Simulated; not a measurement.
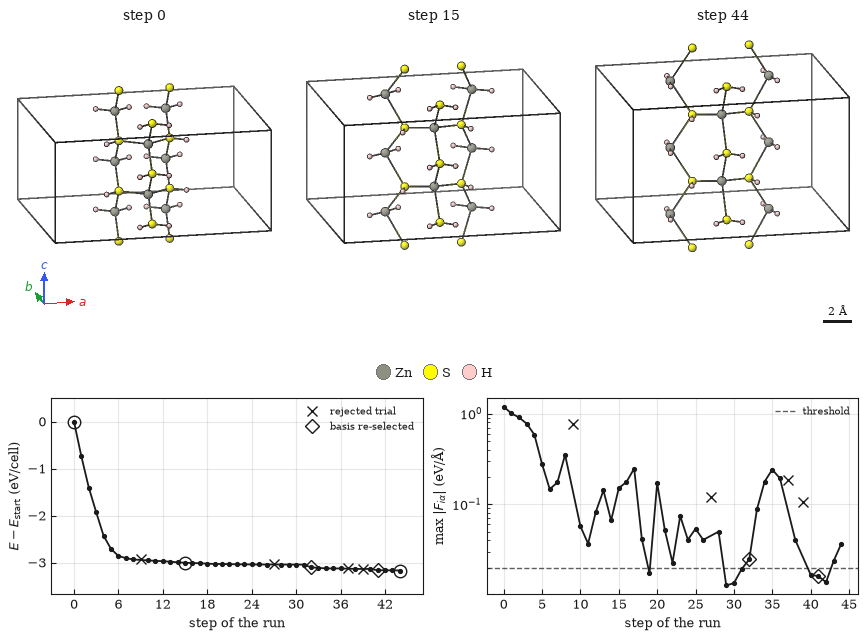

Frames of a relaxation of a wire of composition Zn3H8S3, marked on the history of the run. A ball-and-stick model of the 2 repeat of the cell, with the vacuum cut short, seen slightly off an axis.

Case: wire along [1 1 0], 6 atoms a period, capped with H.

Level of theory: DFT PBE, scalar-relativistic, plane waves, PAW.

The input:
```yaml
crystal:
  lattice:
    - [15.4, 0.0, 0.0]
    - [0.0, 15.1, 0.0]
    - [0.0, 0.0, 3.8487553787]
  atoms:
    - { symbol: Zn, position: [0.5, 0.4511188554, 0.5] }
    - { symbol: S, position: [0.5, 0.3610035896, 0.0] }
    - { symbol: Zn, position: [0.6249595902, 0.631349387, 0.0] }
    - { symbol: S, position: [0.3750404098, 0.5412341212, 0.5] }
    - { symbol: Zn, position: [0.3750404098, 0.631349387, 0.0] }
    - { symbol: S, position: [0.6249595902, 0.5412341212, 0.5] }
    - { symbol: H, position: [0.571575999, 0.3093861814, 0.0] }
    - { symbol: H, position: [0.428424001, 0.3093861814, 0.0] }
    - { symbol: H, position: [0.5427797395, 0.6906138186, 0.0] }
    - { symbol: H, position: [0.7071394409, 0.6906138186, 0.0] }
    - { symbol: H, position: [0.3034644108, 0.489616713, 0.5] }
    - { symbol: H, position: [0.4572202605, 0.6906138186, 0.0] }
    - { symbol: H, position: [0.2928605591, 0.6906138186, 0.0] }
    - { symbol: H, position: [0.6965355892, 0.489616713, 0.5] }
basis:
  ecutwfc: 420
kpoints:
  mp_grid: { grid: [1, 1, 9] }
hamiltonian:
  xc: pbe
scf:
  occupations: { method: gaussian, width: 0.05 }
output:
  forces: true
  stress: true
  eigenvalues: true
  populations: true
  write_density: true
  write_potential: true
  elf: true
  volumetric_format: npy
relax:
  adjacent_minimum: "off"
  f_tol: 0.02
  max_steps: 45
  cell: { fix: [a, b, alpha, beta, gamma], stress_tol: 0.03 }
```

Launched with:
```bash
dft run input.yaml --threads 4 --pin off --max-ram 11264MiB --backend cpu --events-out ev --progress --plain --runs-dir out
```

Question: Describe the path.

Answer: The relaxation stopped without meeting its thresholds, so the last structure isn't shown to be converged. The largest moves relative to the centre of the atoms, 3.00 Å, are those of H9 and H12. Largest moves by element: H 3.00 Å, Zn 1.86 Å, S 1.22 Å. Along the periodic axis the drawn cell goes c 7.698 → 10.201 Å (+32.5 %). Some distances before and after: Zn1–S2 2.357 → 3.043 Å, S4–Zn5 2.357 → 3.030 Å, Zn1–S4 2.357 → 2.187 Å, Zn3–H9 1.550 → 1.534 Å. Bond angles that change, for instance: H12–Zn5–H13 109.5° → 171.8°, S4–Zn1–S6 109.5° → 159.5°, H7–S2–H8 109.5° → 93.5°. The energy falls by 3.168 eV per cell of the calculation in 38 accepted moves (44 points after the start). The largest force component goes from 1.2 to 0.037 eV/Å. The line search rejected the trial steps at points 9, 27, 37, 39 of the run, counted from 0. The SCF was repeated twice at an unchanged geometry on a basis and grid sized afresh for the cell, which shifted the energy by 57.4 meV per cell of the calculation at most. Cost: 7 min on 4 threads of Intel(R) Xeon(R) Platinum 8375C CPU @ 2.90GHz (Ice Lake), with other jobs on the host, peak memory 1.7 GiB. Energy changes below include the shifts from bases selected anew. From step 0 to 15: H atoms move most (1.99 Å), energy −3.002 eV per cell of the calculation. From step 15 to 44: H atoms move most (1.58 Å), energy −0.166 eV per cell of the calculation.

```
step  E − E(0), meV/atom  largest force component, eV/Å      note
   0                0.00                         1.1902          
   1              -52.99                         1.0047          
   2             -100.25                         0.9056          
   3             -137.74                         0.7733          
   4             -173.47                         0.5843          
   5             -193.52                         0.2776          
   6             -204.13                         0.1465          
   7             -207.49                         0.1742          
   8             -209.51                         0.3505          
   9             -208.67                         0.7675  rejected
  10             -210.98                         0.0571          
  12             -212.11                         0.0821          
  14             -213.89                         0.0662          
  15             -214.44                         0.1506          
  17             -215.16                         0.2474          
  19             -216.31                         0.0173          
  21             -216.64                         0.0517          
  23             -216.96                         0.0741          
  24             -217.06                         0.0406          
  26             -217.15                         0.0404          
  28             -217.16                         0.0498          
  30             -217.28                         0.0135          
  31             -217.28                         0.0192          
  33             -222.28                         0.0878          
  35             -223.13                         0.2411          
  37             -222.65                         0.1831  rejected
  39             -223.47                         0.1059  rejected
  40             -223.91                         0.0167          
  42             -225.94                         0.0138          
  44             -226.27                         0.0368
```
